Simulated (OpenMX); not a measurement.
# NbC: 7 runs along one coordinate

System: NbC (Fm-3m, 2 atoms in the cell).
Method: Kohn-Sham DFT of a periodic cell, PBE, OpenMX 2013 PBE set, no spin polarisation (OpenMX 3.8.5).

The 7 runs differ only in the geometry, by an even scaling of the cell at fixed fractional positions. The structure derives from an entry of the Crystallography Open Database.

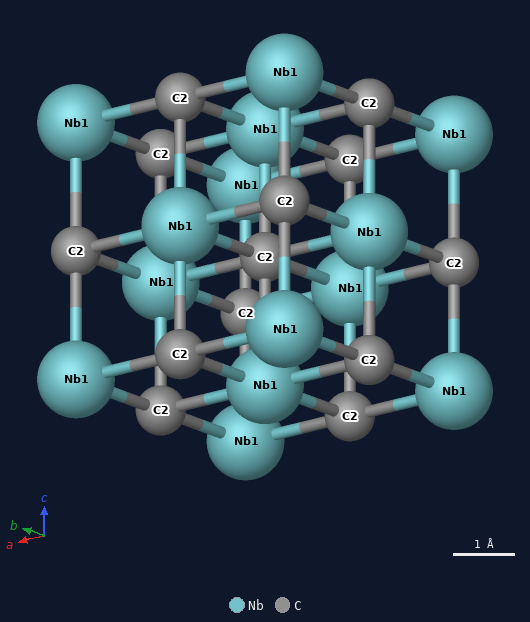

Figure 1. The structure of run 4 (ball-and-stick view of the cell 4 times as large as that of the calculation, set on its symmetry axes, seen at an oblique angle; atoms are numbered from 1 in the order of the input). An atom can appear more than once, as a periodic image.

### Input of run 4
```
System.CurrrentDirectory             ./
System.Name                          NbC
DATA.PATH                            ./DFT_DATA13
level.of.stdout                      1
level.of.fileout                     1
Species.Number                       2
<Definition.of.Atomic.Species
  Nb  Nb7.0-s3p2d2           Nb_PBE13
  C   C6.0-s2p2d1            C_PBE13
Definition.of.Atomic.Species>

Atoms.Number                         2
Atoms.SpeciesAndCoordinates.Unit     FRAC
<Atoms.SpeciesAndCoordinates
    1  Nb    0.0000000000    0.0000000000    0.0000000000   6.500  6.500
    2  C     0.5000000000    0.5000000000    0.5000000000   2.000  2.000
Atoms.SpeciesAndCoordinates>

Atoms.UnitVectors.Unit               Ang
<Atoms.UnitVectors
     0.0000000000    2.2345500000    2.2345500000
     2.2345500000    0.0000000000    2.2345500000
     2.2345500000    2.2345500000    0.0000000000
Atoms.UnitVectors>

scf.XcType                           GGA-PBE
scf.SpinPolarization                 off
scf.ElectronicTemperature            580.226
scf.energycutoff                     400.0
scf.maxIter                          100
scf.EigenvalueSolver                 band
scf.Kgrid                            11 11 11
scf.Mixing.Type                      rmm-diisk
scf.Init.Mixing.Weight               0.05
scf.Min.Mixing.Weight                0.001
scf.Max.Mixing.Weight                0.3
scf.Mixing.History                   25
scf.Mixing.StartPulay                8
scf.criterion                        1.0e-8
scf.stress.tensor                    on
MD.Type                              nomd
```

Command:
```bash
openmx NbC.dat -nt 1 > NbC.std
```

Lattice vectors (Å) and fractional positions of run 4:
```
   0.000000    2.234550    2.234550
   2.234550    0.000000    2.234550
   2.234550    2.234550    0.000000
Nb  0.000000  0.000000  0.000000
C   0.500000  0.500000  0.500000
```

Run 5 has the same physical settings and fractional positions; its lattice vectors (Å) are:
```
   0.000000    2.249349    2.249349
   2.249349    0.000000    2.249349
   2.249349    2.249349    0.000000
```

### Results, with one run withheld

| run | volume per atom (Å³) | free energy per atom, from the lowest run given (meV) |
| --- | --- | --- |
| 1 | 10.488 | 77.39 |
| 2 | 10.711 | 41.22 |
| 3 | 10.934 | 16.41 |
| 4 | 11.158 | 1.95 |
| 5 | 11.381 | ? |
| 6 | 11.604 | 0.00 |
| 7 | 11.827 | 10.54 |

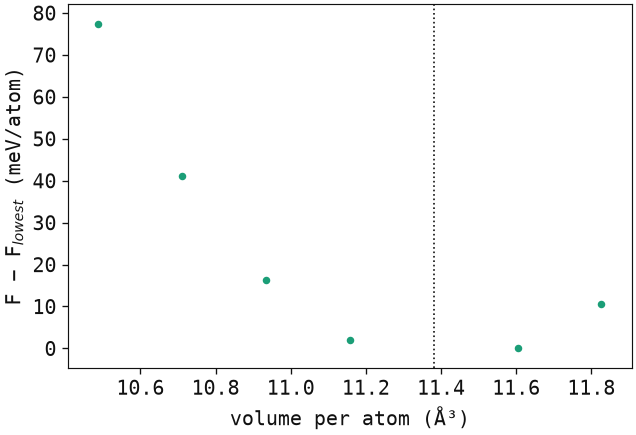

Figure 2. Free energy per atom of the runs given; the dotted line marks run 5.

Estimate the energy of run 5 from the others.

A cubic polynomial in V^(−2/3) (the Birch–Murnaghan form), fitted to the 6 runs given, misses them by at most 0.05 meV per atom. With x = V^(−2/3) − 0.20092 Å⁻², it reads F = 4.5842 + 4415.1 x + 6.2735e+05 x² + 8.3233e+05 x³ (meV per atom). At run 5 it gives −3.18 meV per atom, and the run itself gives −3.09. The fit has its minimum at 11.404 Å³ per atom, where V d²F/dV² gives 301 GPa: the bulk modulus at this level, since symmetry fixes the shape and the positions.

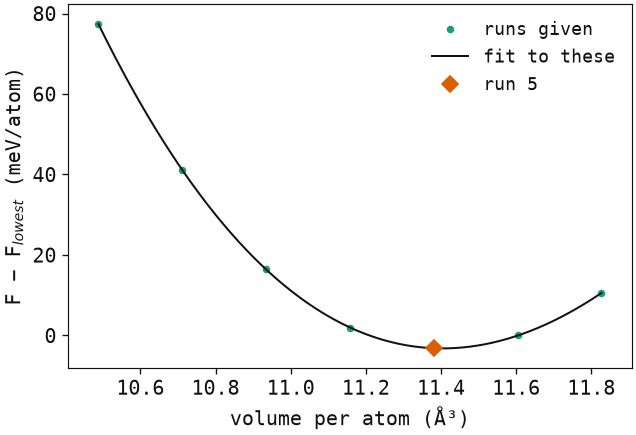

Figure 3. The fit and the withheld run.

### Some lines of the output (run 5)
```
[...]
  Cell_Volume =    153.602012255085 (Bohr^3)
        Total energy (Hartree) at MD = 1
   kloop=0
   kloop=1
   kloop=665
```

Notes: With a small basis of atomic orbitals these values can differ much from converged plane-wave results.

Run times: 7 timed runs behind this (PBE single point; inputs of 2 atoms) took 92 s to 2.8 min of wall time each (median 2.6 min), on one thread of Arm Neoverse V2 or Intel Xeon 6975P-C (Granite Rapids). The hosts were shared with other jobs, which can slow a run.
